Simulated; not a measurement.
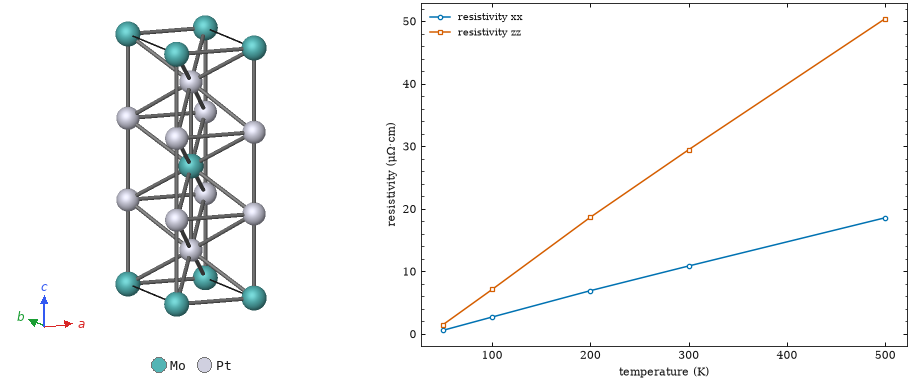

Plotted: resistivity xx and resistivity zz against temperature for MoPt₂, space group Immm (No. 71). The conventional cell is drawn beside the plot.

Cell as given: a = 4.776 Å, b = 4.776 Å, c = 4.776 Å, α = 146.59°, β = 131.39°, γ = 60.27°; 3 atoms.

Computed with an electronic-structure code: plane-wave density functional theory, PAW datasets, Methfessel-Paxton smearing 0.2 eV: resistivity and Hall coefficient from the Boltzmann equation with scattering by harmonic phonons alone, displaced supercell. Level: PBEsol, no spin polarisation.

```
    setting      value
    PAW set     soft_2
wave cutoff     420 eV
     k mesh   14×14×14
  supercell  (2, 2, 2)
  fine mesh   28×28×28
```

How does the resistivity xx vary with temperature?

It rises from 0.6 μΩ·cm at temperature 50 K to 18.6 μΩ·cm at 500 K.

What does the resistivity zz do across the range?

It rises from 1.5 μΩ·cm at temperature 50 K to 50.4 μΩ·cm at 500 K.

Keep in mind: no spin-orbit coupling, which matters for these elements; not converged in the fine mesh; small supercell, couplings not converged in it.

The PBEsol phonon run behind this took 55 min on 8 threads of Intel Xeon at 2.5 GHz (Skylake/Cascade Lake), with a peak memory of 10 GiB. Command: `dft run input.yaml --threads 8 --pin off --max-ram 15360MiB --backend cpu --events-out ev --progress --plain --runs-dir out`. The host was shared, so the time is rough. The program was a development build.
